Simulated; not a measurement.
Nudged elastic band of Sn₄S₈F (charge −1) (part 1 of 2)

Sn₄S₈F (defect cell, 13 atoms in the cell, total charge −1), computed with DFT PBE, scalar-relativistic, plane waves, PAW, no spin polarisation.

The structure derives from a Materials Project entry. It belongs to a series of runs on one base structure; here: climbing-image band for the jump of F by 2.66 A. Figures and captions count atoms from 1; the log counts them from 0 in places.

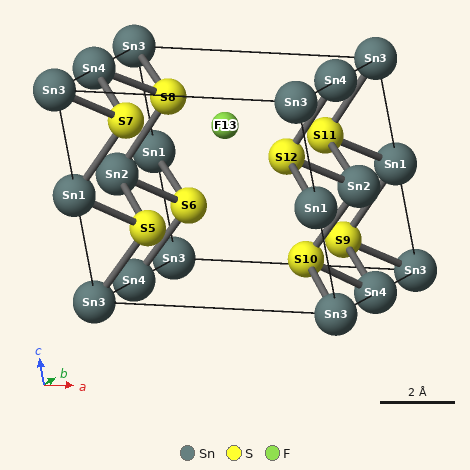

*The input geometry (ball-and-stick view of the cell of the calculation, seen at an oblique angle; atoms are numbered from 1 in the order of the input).*

Key numbers:

| quantity | value |
| --- | --- |
| outcome | converged |
| highest image above the start | 0.201 eV |
| highest image above the end | 0.201 eV |
| electrons treated | 112 |
| hardware | 4 threads of Arm Neoverse V2, 24 GiB of memory available, shared host |
| wall time | 86 s (CPU time 3.7 min) |
| peak memory | 1.6 GiB |

Remarks:

The k-point mesh may be coarse for a cell of this size, so the results may not be converged. The order of the saddle point was not checked.

Input:
```yaml
crystal:
  lattice:
    - [0.0, 0.0, 6.8276762003]
    - [-3.7031249136, 6.4140004972, 0.0]
    - [-3.7031249136, -6.4140004972, 0.0]
  atoms:
    - { symbol: Sn, position: [-0.0076221066, 0.0004431582, 0.5021093523] }
    - { symbol: Sn, position: [0.0052630978, 0.4995998774, 0.5003912658] }
    - { symbol: Sn, position: [-0.0075510034, 0.0004001226, -0.0003452269] }
    - { symbol: Sn, position: [-0.0075629585, 0.4979679364, -0.0003705302] }
    - { symbol: S, position: [0.2164600697, 0.1566023964, 0.3289961705] }
    - { symbol: S, position: [0.2164521063, 0.6711078192, 0.3289624624] }
    - { symbol: S, position: [0.2064699009, 0.1662492331, 0.8337169329] }
    - { symbol: S, position: [0.2164478675, 0.6708748658, 0.8430562303] }
    - { symbol: S, position: [0.7763403377, 0.8328729891, 0.1670118936] }
    - { symbol: S, position: [0.7865564412, 0.3381943809, 0.1776091529] }
    - { symbol: S, position: [0.786513757, 0.822567859, 0.6619310737] }
    - { symbol: S, position: [0.786526452, 0.3381581476, 0.6619309012] }
    - { symbol: F, position: [0.6162432507, 0.1666045248, 0.8344279201] }
total_charge: -1
basis:
  ecutwfc: 420
  xc_grid: 2
kpoints:
  mp_grid: { grid: [2, 2, 2], shift: [0.0, 0.0, 0.0] }
hamiltonian:
  xc: pbe
scf:
  occupations: { method: gaussian, width: 0.02 }
output:
  forces: true
neb:
  images: 5
  f_tol: 0.05
  max_iterations: 70
  order_check: false
  final_atoms:
    - { symbol: Sn, position: [0.0075629585, -0.0003705302, 0.5016615334] }
    - { symbol: Sn, position: [0.0076221066, 0.5021093523, 0.5016661941] }
    - { symbol: Sn, position: [0.0075510034, -0.0003452269, -0.0007453496] }
    - { symbol: Sn, position: [-0.0052630978, 0.5003912658, 0.0007913885] }
    - { symbol: S, position: [0.2236596623, 0.1670118936, 0.3341389045] }
    - { symbol: S, position: [0.213473548, 0.6619309012, 0.3237727536] }
    - { symbol: S, position: [0.2134435588, 0.1776091529, 0.839414772] }
    - { symbol: S, position: [0.213486243, 0.6619310737, 0.8393632147] }
    - { symbol: S, position: [0.7835521325, 0.8430562303, 0.1721813645] }
    - { symbol: S, position: [0.7835399303, 0.3289961705, 0.1723937741] }
    - { symbol: S, position: [0.7935300991, 0.8337169329, 0.6674676998] }
    - { symbol: S, position: [0.7835478937, 0.3289624624, 0.6578546432] }
    - { symbol: F, position: [0.3837567493, -0.1655720799, 0.6678233953] }
```

Launched with:
```bash
dft run input.yaml --threads 4 --pin off --max-ram 8192MiB --backend cpu --events-out ev --progress --plain --runs-dir out
```

Log:
```
Warning: neb: disabling space-group detection — the band's intermediate images generally break the endpoint symmetry, so no spatial operation reduces the k-mesh or symmetrises the density, except that a semilocal band can use its path's symmetry ahead of convergence; time reversal is kept, so that k and −k are solved as one point where they differ and the mesh holds both, and exact exchange and, on two spinor components, a DFT+U term hold to it where the run has them: on two components no moment then forms, and a state that bears one, which a typed moment (crystal.atoms[].spin; refused beside efield: under a hybrid functional) reaches, can lie lower, under hf by electronvolts; crystal.symmetry.detect: false (a key that needs symmetry detection or time reversal refuses this as the deck is read) with time_reversal: false beside it drops time reversal too
Engine: dft, aarch64-unknown-linux-gnu
Pseudopotentials: kind: paw
Pseudopotential: Sn, paw, valence charge 14, recommended cutoff 420 eV (normal), Sn.paw
Pseudopotential: S, paw, valence charge 6, recommended cutoff 420 eV (normal), S.paw
Pseudopotential: F, paw, valence charge 7, recommended cutoff 420 eV (normal), F.paw
Functional definition: PBE
  parameter kappa = 0.804
  parameter beta = 0.06672455060314922
  exchange = pbe_x(kappa = kappa, mu = beta*pi^2/3)
  correlation = pbe_c(beta = beta)
parallel-image band execution: 4 concurrent image workers
NEB image 0
Crystal: 13 atoms, lattice volume = 324.340 Å³
Basis set: ecut = 420 eV, 6347 PW (Γ), exchange–correlation on 96×100×100 points (8 copies of the dense FFT grid, shifted against one another)
Bands: 69, of which v1, the nominal top of the filled ones, is band 56 counted from 1 (55 counted from 0)
Symmetry: 1 space group operations
k-points: 8
Non-local potential: Sn, projectors of the file, l = 0: 2, l = 1: 2, l = 2: 2, l = 3: 2
Non-local potential: S, projectors of the file, l = 0: 2, l = 1: 2, l = 2: 2
Non-local potential: F, projectors of the file, l = 0: 2, l = 1: 2, l = 2: 1
PAW form: soft (Blöchl's): semilocal exchange-correlation on the pseudo side does not see the compensation charge
PAW one-centre angular grid: Sn, 590 points (default); XC on 64 Gauss nodes
PAW one-centre angular grid: S, 110 points (default); XC on 64 Gauss nodes
PAW one-centre angular grid: F, 110 points (default); XC on 64 Gauss nodes
Initial density: superposition of atomic densities (neutral atoms scaled as one to the charged cell's electrons: chi_scale 0, normalization atom), corrected by the library's trained network
Initial wavefunctions: pseudopotential atomic-orbital guess
Functional: x = pbe(κ = 0.804, μ = 0.2195149727645171), c = pbe(β = 0.06672455060314922)
SCF iter   1: F=—  HF=-32118.981652 eV  |F-HF|=—  |Δ(HF+E_count)|=         —  Δρ=1.52e-2  dr2=2.16e0  ethr=1.77e-3  ⟨swp⟩=7.6  Hψ=2441  notcnv=0  defer=1
preconditioner: auto → Resta (q_TF=auto, 2.285 Å⁻¹)  ε∞=3.2  [insulator: Δε(μ)=0.859 eV  Ē_g=14.826 eV  σ=0.020 eV  W_gap=1.00  n_scr=70 (ndim 8)  ℏωp=21.8 eV  f_vac=0.153  D(μ)=0.00/eV (n_scr^D=0)  ε∞_Penn≈3.2]
SCF iter   2: F=—  HF=-32118.351164 eV  |F-HF|=—  |Δ(HF+E_count)|=   6.30e-1  Δρ=6.08e-3  dr2=1.48e-1  ethr=1.77e-3  ⟨swp⟩=3.5  Hψ=1124  notcnv=0  defer=72
SCF iter   3: F=—  HF=-32118.297140 eV  |F-HF|=—  |Δ(HF+E_count)|=   5.40e-2  Δρ=3.91e-3  dr2=6.41e-2  ethr=1.32e-4  ⟨swp⟩=2.0  Hψ=800  notcnv=0  defer=72
SCF iter   4: F=—  HF=-32118.284602 eV  |F-HF|=—  |Δ(HF+E_count)|=   1.25e-2  Δρ=2.73e-3  dr2=2.06e-2  ethr=5.72e-5  ⟨swp⟩=2.0  Hψ=800  notcnv=0  defer=72
SCF iter   5: F=—  HF=-32118.280144 eV  |F-HF|=—  |Δ(HF+E_count)|=   4.46e-3  Δρ=6.90e-4  dr2=1.62e-3  ethr=1.84e-5  ⟨swp⟩=2.0  Hψ=960  notcnv=0  defer=72
SCF iter   6: F=—  HF=-32118.280196 eV  |F-HF|=—  |Δ(HF+E_count)|=   5.22e-5  Δρ=1.94e-4  dr2=1.26e-4  ethr=1.44e-6  ⟨swp⟩=2.0  Hψ=768  notcnv=0  defer=72
SCF iter   7: F=—  HF=-32118.280228 eV  |F-HF|=—  |Δ(HF+E_count)|=   3.21e-5  Δρ=3.77e-5  dr2=8.94e-6  ethr=1.13e-7  ⟨swp⟩=2.0  Hψ=768  notcnv=0  defer=72
SCF iter   8: F=—  HF=-32118.280211 eV  |F-HF|=—  |Δ(HF+E_count)|=   1.74e-5  Δρ=1.08e-5  dr2=6.90e-7  ethr=7.98e-9  ⟨swp⟩=2.0  Hψ=697  notcnv=0  defer=72
SCF iter   9: F=-32118.280212 eV  HF=-32118.280212 eV  |F-HF|=9.40e-8  |Δ(HF+E_count)|=   1.05e-6  Δρ=3.70e-6  dr2=7.07e-8  ethr=8.93e-11  ⟨swp⟩=5.0  Hψ=2058  notcnv=0
SCF 1 converged in 9 iterations: F = -32118.280212 eV  dr2 = 7.07e-8
  greatest PAW one-centre occupation: 0.993 electrons in one spin orbital (limit 2), on the Sn atom at site 1 (counted from 0), in its partial waves of l = 2
NSCF: frozen V_eff on 8 k-points
NEB image 6
SCF iter   1: F=—  HF=-32118.981194 eV  |F-HF|=—  |Δ(HF+E_count)|=         —  Δρ=1.52e-2  dr2=2.16e0  ethr=1.77e-3  ⟨swp⟩=7.6  Hψ=2433  notcnv=0  defer=1
SCF iter   2: F=—  HF=-32118.351450 eV  |F-HF|=—  |Δ(HF+E_count)|=   6.30e-1  Δρ=6.12e-3  dr2=1.49e-1  ethr=1.77e-3  ⟨swp⟩=3.5  Hψ=1124  notcnv=0  defer=72
SCF iter   3: F=—  HF=-32118.297314 eV  |F-HF|=—  |Δ(HF+E_count)|=   5.41e-2  Δρ=3.95e-3  dr2=6.50e-2  ethr=1.33e-4  ⟨swp⟩=2.0  Hψ=800  notcnv=0  defer=72
SCF iter   4: F=—  HF=-32118.284577 eV  |F-HF|=—  |Δ(HF+E_count)|=   1.27e-2  Δρ=2.70e-3  dr2=2.02e-2  ethr=5.81e-5  ⟨swp⟩=2.0  Hψ=800  notcnv=0  defer=72
SCF iter   5: F=—  HF=-32118.280144 eV  |F-HF|=—  |Δ(HF+E_count)|=   4.43e-3  Δρ=6.86e-4  dr2=1.61e-3  ethr=1.81e-5  ⟨swp⟩=2.0  Hψ=960  notcnv=0  defer=72
SCF iter   6: F=—  HF=-32118.280189 eV  |F-HF|=—  |Δ(HF+E_count)|=   4.56e-5  Δρ=1.93e-4  dr2=1.25e-4  ethr=1.44e-6  ⟨swp⟩=2.0  Hψ=768  notcnv=0  defer=72
SCF iter   7: F=—  HF=-32118.280225 eV  |F-HF|=—  |Δ(HF+E_count)|=   3.56e-5  Δρ=3.63e-5  dr2=8.55e-6  ethr=1.11e-7  ⟨swp⟩=2.0  Hψ=768  notcnv=0  defer=72
SCF iter   8: F=—  HF=-32118.280211 eV  |F-HF|=—  |Δ(HF+E_count)|=   1.42e-5  Δρ=1.07e-5  dr2=6.67e-7  ethr=7.64e-9  ⟨swp⟩=2.0  Hψ=697  notcnv=0  defer=72
SCF iter   9: F=-32118.280212 eV  HF=-32118.280212 eV  |F-HF|=8.50e-8  |Δ(HF+E_count)|=   1.02e-6  Δρ=3.73e-6  dr2=7.46e-8  ethr=8.93e-11  ⟨swp⟩=5.0  Hψ=2028  notcnv=0
SCF 2 converged in 9 iterations: F = -32118.280212 eV  dr2 = 7.46e-8
[... from here on the iterations of each SCF are left out, up to the last one ...]
NSCF: frozen V_eff on 8 k-points
NEB end point (image 0): max|allowed force component| = 5.285e-3 eV/Å (the criterion of neb.relax_end_points is 1.000e-2)
NEB end point (image 6): max|allowed force component| = 3.911e-3 eV/Å (the criterion of neb.relax_end_points is 1.000e-2)
NEB image 1
preconditioner: auto → Resta (q_TF=auto, 2.285 Å⁻¹)  ε∞=3.2  [insulator: Δε(μ)=0.719 eV  Ē_g=14.822 eV  σ=0.020 eV  W_gap=1.00  n_scr=70 (ndim 8)  ℏωp=21.8 eV  f_vac=0.150  D(μ)=0.00/eV (n_scr^D=0)  ε∞_Penn≈3.2]
SCF 3 converged in 10 iterations: F = -32118.203163 eV  dr2 = 1.82e-8
NEB image 2
preconditioner: auto → Resta (q_TF=auto, 2.285 Å⁻¹)  ε∞=3.2  [insulator: Δε(μ)=0.587 eV  Ē_g=14.842 eV  σ=0.020 eV  W_gap=1.00  n_scr=70 (ndim 8)  ℏωp=21.8 eV  f_vac=0.147  D(μ)=0.00/eV (n_scr^D=0)  ε∞_Penn≈3.2]
SCF 4 converged in 10 iterations: F = -32118.070554 eV  dr2 = 3.38e-8
NEB image 3
preconditioner: auto → Resta (q_TF=auto, 2.285 Å⁻¹)  ε∞=3.2  [insulator: Δε(μ)=0.443 eV  Ē_g=14.853 eV  σ=0.020 eV  W_gap=1.00  n_scr=70 (ndim 8)  ℏωp=21.8 eV  f_vac=0.144  D(μ)=0.00/eV (n_scr^D=0)  ε∞_Penn≈3.2]
preconditioner: auto → LDOS  [insulator: Δε(μ)=0.087 eV  Ē_g=15.093 eV  σ=0.020 eV  W_gap=0.50  n_scr=70 (ndim 8)  ℏωp=21.8 eV  f_vac=0.144  D(μ)=14.51/eV (n_scr^D=132)  ε∞_Penn≈3.1  β→1.0]
SCF 5 converged in 12 iterations: F = -32117.996348 eV  dr2 = 2.17e-8
NEB image 4
preconditioner: auto → Resta (q_TF=auto, 2.285 Å⁻¹)  ε∞=3.2  [insulator: Δε(μ)=0.583 eV  Ē_g=14.842 eV  σ=0.020 eV  W_gap=1.00  n_scr=70 (ndim 8)  ℏωp=21.8 eV  f_vac=0.146  D(μ)=0.00/eV (n_scr^D=0)  ε∞_Penn≈3.2]
SCF 6 converged in 10 iterations: F = -32118.070935 eV  dr2 = 3.35e-8
NEB image 5
preconditioner: auto → Resta (q_TF=auto, 2.285 Å⁻¹)  ε∞=3.2  [insulator: Δε(μ)=0.717 eV  Ē_g=14.822 eV  σ=0.020 eV  W_gap=1.00  n_scr=70 (ndim 8)  ℏωp=21.8 eV  f_vac=0.150  D(μ)=0.00/eV (n_scr^D=0)  ε∞_Penn≈3.2]
SCF 7 converged in 10 iterations: F = -32118.203489 eV  dr2 = 1.78e-8
NEB iter   1: max|band force component| = 4.334e-1 eV/Å  barrier→ = 0.2839 eV  barrier← = 0.2839 eV  CI = image 3  Δτ_max = 0.1200 Å  (70 SCF iters)
NEB image 1
Initial density: handed on by an earlier stage of this run
Initial wavefunctions: those handed on with the density
preconditioner: auto → Resta (q_TF=auto, 2.285 Å⁻¹)  ε∞=3.1  [insulator: Δε(μ)=0.374 eV  Ē_g=15.145 eV  σ=0.020 eV  W_gap=1.00  n_scr=70 (ndim 8)  ℏωp=21.8 eV  f_vac=0.139  D(μ)=0.00/eV (n_scr^D=0)  ε∞_Penn≈3.1]
SCF 8 converged in 9 iterations: F = -32118.207186 eV  dr2 = 2.88e-8
NEB image 2
preconditioner: auto → Resta (q_TF=auto, 2.285 Å⁻¹)  ε∞=3.1  [insulator: Δε(μ)=0.219 eV  Ē_g=15.107 eV  σ=0.020 eV  W_gap=1.00  n_scr=70 (ndim 8)  ℏωp=21.8 eV  f_vac=0.129  D(μ)=0.00/eV (n_scr^D=0)  ε∞_Penn≈3.1]
SCF 9 converged in 9 iterations: F = -32118.096495 eV  dr2 = 4.71e-8
NEB image 3
preconditioner: auto → Resta (q_TF=auto, 2.285 Å⁻¹)  ε∞=3.1  [insulator: Δε(μ)=0.091 eV  Ē_g=15.094 eV  σ=0.020 eV  W_gap=1.00  n_scr=70 (ndim 8)  ℏωp=21.8 eV  f_vac=0.124  D(μ)=0.10/eV (n_scr^D=0)  ε∞_Penn≈3.1]
SCF 10 converged in 9 iterations: F = -32118.035802 eV  dr2 = 8.78e-9
NEB image 4
SCF 11 converged in 9 iterations: F = -32118.096556 eV  dr2 = 4.70e-8
NEB image 5
preconditioner: auto → Resta (q_TF=auto, 2.285 Å⁻¹)  ε∞=3.1  [insulator: Δε(μ)=0.373 eV  Ē_g=15.145 eV  σ=0.020 eV  W_gap=1.00  n_scr=70 (ndim 8)  ℏωp=21.8 eV  f_vac=0.139  D(μ)=0.00/eV (n_scr^D=0)  ε∞_Penn≈3.1]
SCF 12 converged in 9 iterations: F = -32118.207197 eV  dr2 = 2.94e-8
NEB iter   2: max|band force component| = 4.109e-1 eV/Å  barrier→ = 0.2444 eV  barrier← = 0.2444 eV  CI = image 3  Δτ_max = 0.0739 Å  (45 SCF iters)
[... from here on the SCF iterations and repeated set-up lines of each step are left out, up to the last step ...]
NEB image 1
SCF 13 converged in 9 iterations: F = -32118.251730 eV  dr2 = 1.93e-8
NEB image 2
SCF 14 converged in 9 iterations: F = -32118.170085 eV  dr2 = 2.58e-8
NEB image 3
SCF 15 converged in 8 iterations: F = -32118.077626 eV  dr2 = 6.85e-8
NEB image 4
SCF 16 converged in 9 iterations: F = -32118.169834 eV  dr2 = 2.55e-8
NEB image 5
SCF 17 converged in 9 iterations: F = -32118.251464 eV  dr2 = 1.91e-8
NEB iter   3: max|band force component| = 1.579e-1 eV/Å  barrier→ = 0.2026 eV  barrier← = 0.2026 eV  CI = image 3  Δτ_max = 0.0529 Å  (44 SCF iters)
NEB image 1
SCF 18 converged in 8 iterations: F = -32118.257689 eV  dr2 = 5.51e-8
NEB image 2
SCF 19 converged in 9 iterations: F = -32118.188581 eV  dr2 = 9.93e-9
NEB image 3
SCF 20 converged in 6 iterations: F = -32118.078764 eV  dr2 = 4.72e-8
NEB image 4
SCF 21 converged in 9 iterations: F = -32118.187994 eV  dr2 = 9.53e-9
NEB image 5
SCF 22 converged in 8 iterations: F = -32118.257465 eV  dr2 = 5.52e-8
NEB iter   4: max|band force component| = 1.451e-1 eV/Å  barrier→ = 0.2014 eV  barrier← = 0.2014 eV  CI = image 3  Δτ_max = 0.0749 Å  (40 SCF iters)
NEB image 1
preconditioner: auto → Resta (q_TF=auto, 2.285 Å⁻¹)  ε∞=3.1  [insulator: Δε(μ)=0.317 eV  Ē_g=15.189 eV  σ=0.020 eV  W_gap=1.00  n_scr=70 (ndim 8)  ℏωp=21.8 eV  f_vac=0.142  D(μ)=0.00/eV (n_scr^D=0)  ε∞_Penn≈3.1]
SCF 23 converged in 8 iterations: F = -32118.259001 eV  dr2 = 5.41e-8
NEB image 2
preconditioner: auto → Resta (q_TF=auto, 2.285 Å⁻¹)  ε∞=3.1  [insulator: Δε(μ)=0.093 eV  Ē_g=15.163 eV  σ=0.020 eV  W_gap=1.00  n_scr=70 (ndim 8)  ℏωp=21.8 eV  f_vac=0.132  D(μ)=0.11/eV (n_scr^D=0)  ε∞_Penn≈3.1]
SCF 24 converged in 9 iterations: F = -32118.202505 eV  dr2 = 4.25e-8
NEB image 3
preconditioner: auto → Resta (q_TF=auto, 2.285 Å⁻¹)  ε∞=3.1  [insulator: Δε(μ)=0.076 eV  Ē_g=15.134 eV  σ=0.020 eV  W_gap=0.99  n_scr=70 (ndim 8)  ℏωp=21.8 eV  f_vac=0.128  D(μ)=0.52/eV (n_scr^D=0)  ε∞_Penn≈3.1]
SCF 25 converged in 6 iterations: F = -32118.078947 eV  dr2 = 1.18e-8
NEB image 4
preconditioner: auto → Resta (q_TF=auto, 2.285 Å⁻¹)  ε∞=3.1  [insulator: Δε(μ)=0.095 eV  Ē_g=15.162 eV  σ=0.020 eV  W_gap=1.00  n_scr=70 (ndim 8)  ℏωp=21.8 eV  f_vac=0.132  D(μ)=0.08/eV (n_scr^D=0)  ε∞_Penn≈3.1]
SCF 26 converged in 9 iterations: F = -32118.201759 eV  dr2 = 4.00e-8
NEB image 5
iter 1 solved again at ethr=3.37e-5 eV; its pass at ethr=3.10e-3 eV (dr2=3.78e-2 eV) is discarded
SCF iter   1: F=—  HF=-32118.268763 eV  |F-HF|=—  |Δ(HF+E_count)|=         —  Δρ=3.34e-3  dr2=3.78e-2  ethr=3.37e-5  ⟨swp⟩=5.8  Hψ=1964  notcnv=0  defer=1
preconditioner: auto → Resta (q_TF=auto, 2.285 Å⁻¹)  ε∞=3.1  [insulator: Δε(μ)=0.316 eV  Ē_g=15.189 eV  σ=0.020 eV  W_gap=1.00  n_scr=70 (ndim 8)  ℏωp=21.8 eV  f_vac=0.142  D(μ)=0.00/eV (n_scr^D=0)  ε∞_Penn≈3.1]
SCF iter   2: F=—  HF=-32118.261118 eV  |F-HF|=—  |Δ(HF+E_count)|=   7.65e-3  Δρ=2.07e-3  dr2=9.73e-3  ethr=3.37e-5  ⟨swp⟩=5.0  Hψ=1074  notcnv=0  defer=1
SCF iter   3: F=—  HF=-32118.259518 eV  |F-HF|=—  |Δ(HF+E_count)|=   1.60e-3  Δρ=1.03e-3  dr2=2.64e-3  ethr=8.68e-6  ⟨swp⟩=2.0  Hψ=915  notcnv=0
SCF iter   4: F=—  HF=-32118.259049 eV  |F-HF|=—  |Δ(HF+E_count)|=   4.69e-4  Δρ=3.90e-4  dr2=4.39e-4  ethr=2.36e-6  ⟨swp⟩=2.0  Hψ=856  notcnv=0
SCF iter   5: F=—  HF=-32118.258961 eV  |F-HF|=—  |Δ(HF+E_count)|=   8.79e-5  Δρ=1.29e-4  dr2=3.41e-5  ethr=3.92e-7  ⟨swp⟩=2.0  Hψ=722  notcnv=0
SCF iter   6: F=—  HF=-32118.258819 eV  |F-HF|=—  |Δ(HF+E_count)|=   1.42e-4  Δρ=2.24e-5  dr2=2.00e-6  ethr=3.04e-8  ⟨swp⟩=2.0  Hψ=840  notcnv=0
SCF iter   7: F=—  HF=-32118.258819 eV  |F-HF|=—  |Δ(HF+E_count)|=   3.26e-7  Δρ=7.13e-6  dr2=2.15e-7  ethr=1.79e-9  ⟨swp⟩=2.0  Hψ=718  notcnv=0
SCF iter   8: F=-32118.258819 eV  HF=-32118.258819 eV  |F-HF|=1.84e-8  |Δ(HF+E_count)|=   1.96e-7  Δρ=2.75e-6  dr2=5.30e-8  ethr=8.93e-11  ⟨swp⟩=5.0  Hψ=1910  notcnv=0
SCF 27 converged in 8 iterations: F = -32118.258819 eV  dr2 = 5.30e-8
NEB image 1
NSCF: frozen V_eff on 8 k-points
NEB image 2
NSCF: frozen V_eff on 8 k-points
NEB image 4
NSCF: frozen V_eff on 8 k-points
NEB image 5
NSCF: frozen V_eff on 8 k-points
NEB image 3
NSCF: frozen V_eff on 8 k-points
the band table was solved once a step of the walk had ended and its energy, with any forces and stress, was formed, with the checks that follow a solve (2418 applications of the Hamiltonian). They found nothing against the state; the energy, forces and stress were not computed again (output.eigenvalues in the input reference)
NEB iter   5: max|band force component| = 3.724e-2 eV/Å  barrier→ = 0.2013 eV  barrier← = 0.2013 eV  CI = image 3  Δτ_max = 0.0000 Å  (40 SCF iters)
```

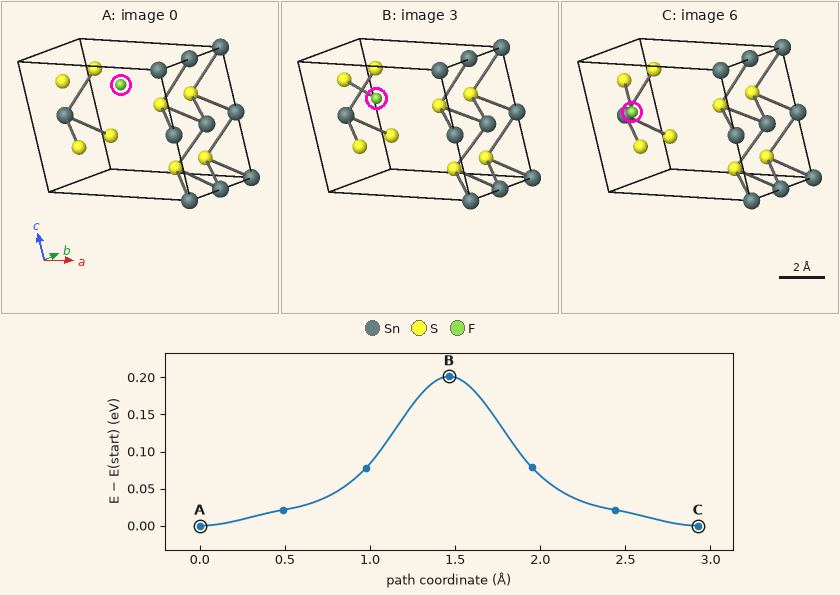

*Images of the last band (counted from 0; ball-and-stick, simulation cell, seen slightly off an axis), with the moving atom and its periodic copies ringed, above the energy along the path; the line is a cubic interpolation that uses the forces.*

The highest image is number 3, 0.201 eV above the start and 0.201 eV above the end (the climbing image); start and end have the same energy. The path is 2.92 Å long, and F13 moves most (2.66 Å). The band converged in 5 iterations.
